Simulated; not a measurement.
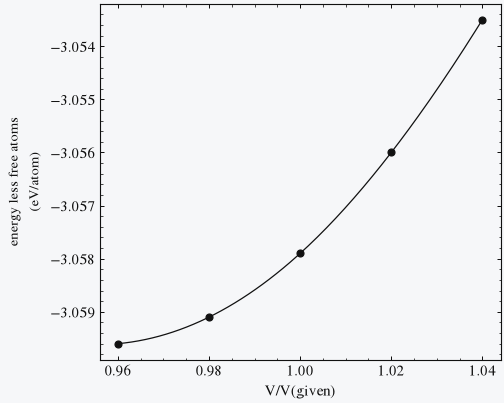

The figure shows the energy less free atoms against V/V(given).

Method: periodic Kohn-Sham DFT of a crystal at fixed atoms, scaled to the stated factor times the given cell; pressure positive in compression, energy less spherical unpolarised free atoms. Level: PBE.

For which of these solids was it computed?
A. Os, P6_3/mmc (No. 194), 14.0 Å³/atom
B. Ti, P6_3/mmc (No. 194), 17.7 Å³/atom
C. LiH, Fm-3m (No. 225), 8.4 Å³/atom

Answer. C, LiH: energy less free atoms from −3.0596 eV/atom to −3.0535 eV/atom. The others give: Os, energy less free atoms from −11.0069 eV/atom to −10.8788 eV/atom, V0 14.28 Å³/atom, B0 397 GPa; Ti, energy less free atoms from −6.7197 eV/atom to −6.6901 eV/atom, V0 17.4 Å³/atom, B0 111 GPa.

For LiH, limits of the calculation: the volumes run don't bracket the minimum of the energy, so any equilibrium value is extrapolated.

For Os, limits of the calculation: no spin-orbit coupling on heavy atoms; the atomic fractions, and in a volume scan the shape, are frozen while scaling, which makes layered, chain and framework solids too stiff.

For Ti, limits of the calculation: the atomic fractions, and in a volume scan the shape, are frozen while scaling, which makes layered, chain and framework solids too stiff.

Run times: 15 timed runs behind this (inputs of 2 atoms) took 2.2 s to 1.9 min of wall time each (median 11 s), on one thread (processor not recorded). The program was a development build.
